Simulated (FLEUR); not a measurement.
```
Ni
1.0
     3.40049   -1.74534   -1.74704
    -0.00464    1.73649   -1.74748
     0.01655    1.75725    1.76824
Ni
2
Direct
  0.50000 0.50000 0.00000
  0.00000 0.00000 0.00000
```

Space group P-1; a structure from a database of computed crystals, not necessarily the ambient phase; changed on purpose from its base cell (cell strained at random at fixed volume); spin-polarised.

The calculation used Kohn-Sham DFT of a periodic cell, PBEsol, all-electron in FLEUR.

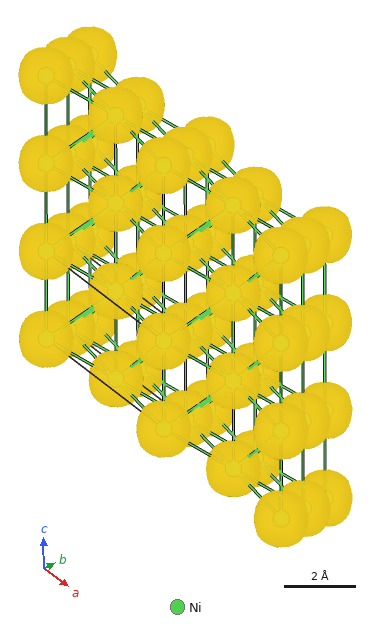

Ni. Isosurface of the magnetisation density (up minus down) at +0.04 e/Å³ (yellow), seen slightly off an axis. Sticks mark near contacts.

**Which atoms carry the moments, and with what signs?**

The largest spin moments sit on Ni: +0.7 μB (×2) in one cell of 2 atoms: parallel main moments, as they must be, since the calculation's own cell holds one magnetic site. The cell of the calculation (1 atoms) carries 0.6 μB of net spin moment.

Cost: a run of the PBEsol single point behind this took 26 min of wall time on one thread of Intel Xeon 6975P-C (Granite Rapids). Command: `inpgen -f crystal.txt -profile fastHighL; fleur_MPI`. The host was shared with other jobs, which can slow a run.
